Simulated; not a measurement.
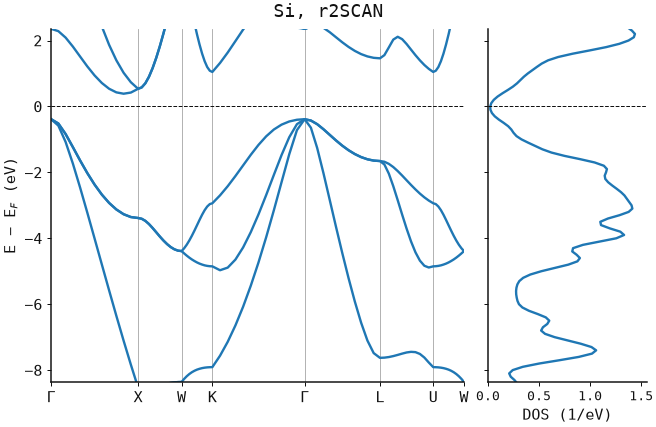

Band structure and density of states. Energies are counted from the Fermi level. The path runs straight from each named point to the next. The DOS curve is built from the levels of the k mesh with Gaussians 0.55 eV wide, which also blur the band edges; ripples of that width can come from the mesh.

Question: Which Bravais lattice do the labels of the path belong to?

Answer: A face-centred cubic lattice: the path Γ–X–W–K–Γ–L–U–W runs through the special points of its Brillouin zone.

The material is diamond-type Si, space group Fd-3m, 2 atoms in the primitive cell; cubic a = 5.444 Å.

r2SCAN, all-electron LAPW, no spin polarisation, no spin-orbit coupling, 8×8×8 k mesh, Fermi-Dirac smearing of 0.05 eV.

Question: What does the band structure say about the gap?

Answer: A semiconductor. The gap along this path is 0.77 eV and indirect, from the valence-band top at Γ to the conduction-band bottom between Γ and X; the smallest direct gap is 2.74 eV, at Γ.

Question: How many bands meet at the valence-band top?

Answer: Three bands meet at the valence-band top at Γ: it is triply degenerate (spin aside).

LDA, GGA and most meta-GGA functionals understate gaps.

The r2SCAN band structure behind this (2 atoms in its input) took 2.2 s of wall time on one thread of AMD EPYC 9R45 (Zen 5), with a peak memory of 0.31 GiB. The command was `dft run input.yaml --threads 1 --pin off --max-ram 3072MiB --backend cpu --events-out ev --progress --plain --runs-dir out`. The host was shared, so the time is rough. The program was a development build.
